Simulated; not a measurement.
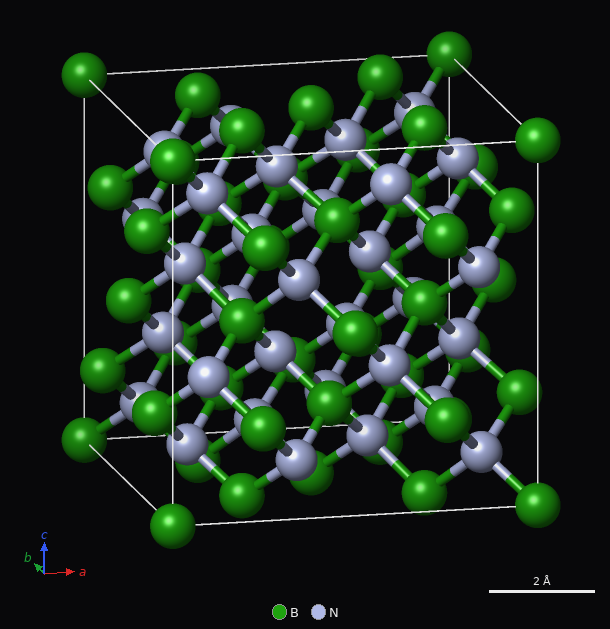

Crystal structure, ball-and-stick style, seen slightly off an axis. Thin lines show the conventional unit cell, with boundary atoms drawn in all their periodic places.

The bonds drawn are B–N up to 1.80 Å (cut-off distances).

The composition is B₇N₈.

**What lies around B?**

Four N in a distorted tetrahedral arrangement at about 1.5 to 1.6 Å.

**What extended units do the bonds make?**

The bonds build a three-dimensional framework.

Origin of the cell: a structure listed in the Materials Project. Later steps of the study changed the cell or its atoms. It was set up as input for a calculation with the program.

Run time: the PBEsol path search behind this (15 atoms in its input) lasted 85 s of wall time on 4 threads of Arm Neoverse V1, with a peak memory of 0.81 GiB. The host was shared, so the time is rough. The program was a development build.
